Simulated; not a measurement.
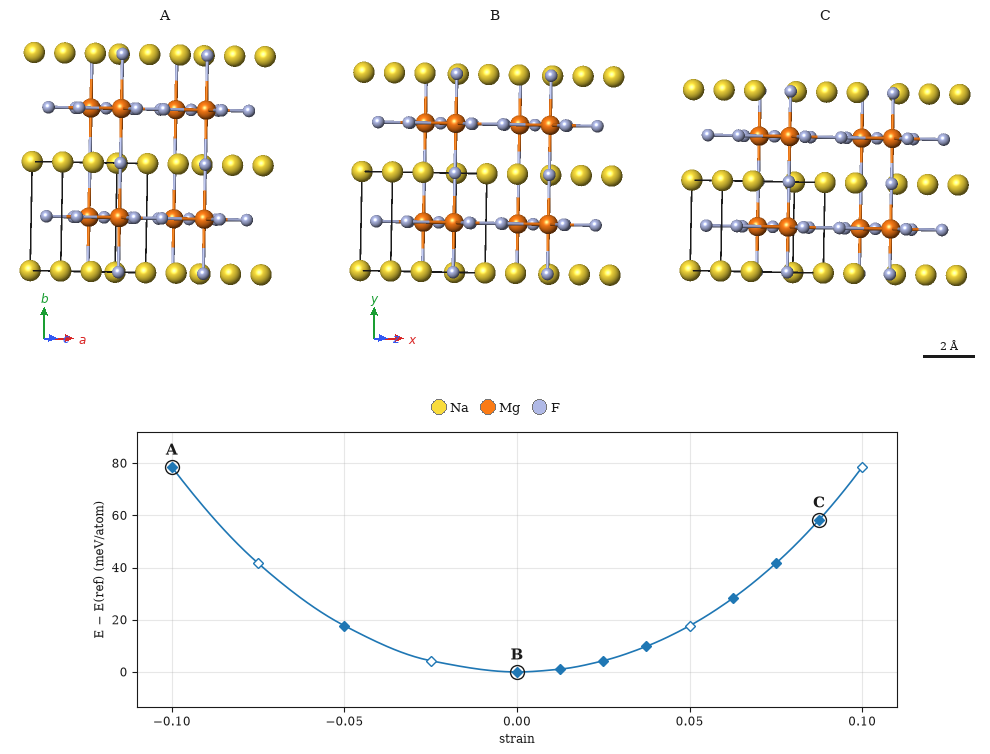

Crystalline NaMgF$_{3}$ (Pm-3m): the cell is strained along x and oppositely along y, with the atoms kept at their fractional coordinates. x, y and z are the Cartesian axes of the input. The lettered frames are marked on the plot. Hollow markers are points alike by symmetry, not computed again. The picture is a ball-and-stick view of the cell of the calculation, repeated 2 × 2 × 2 with one cell outlined, seen along the c axis, with a slight tilt.

Computed with DFT LDA, scalar-relativistic, plane waves, PAW. (plane-wave cutoff 420 eV; k-point mesh 6 × 6 × 6; occupations gaussian; smearing width 0.05 eV; no spin polarisation). Energies (free energies at the smearing named) are counted from the cell as listed in its source, which wasn't relaxed.

**Read off the main features of the energy profile.**

Of the computed points the lowest is at the strain 0.00, 0.0 meV/atom. At the ends of the scan the energy is 78.5 meV/atom (−0.10) and 78.5 meV/atom (0.10). The unrelaxed reference is under a pressure of −6.5 GPa. The distortion takes the space group from Pm-3m to Pmmm. At the strain −0.10 the cell of the drawing goes a 3.951 → 3.556 Å, b 3.951 → 4.346 Å.

The computed points:

```csv
strain,E − E(ref) (meV/atom)
−0.1000,78.5
−0.0750,41.6
−0.0500,17.7
−0.0250,4.3
0.0000,0.0
0.0125,1.1
0.0250,4.3
0.0375,9.8
0.0500,17.7
0.0625,28.2
0.0750,41.6
0.0875,58.3
0.1000,78.5
```

Points that are alike by symmetry were computed once.

Timing: 9 of the runs behind this (LDA single point; inputs of 5 atoms) needed 3.3 to 12 s of wall time each (median 9.1 s), on one thread (processor not recorded). The program was a development build.
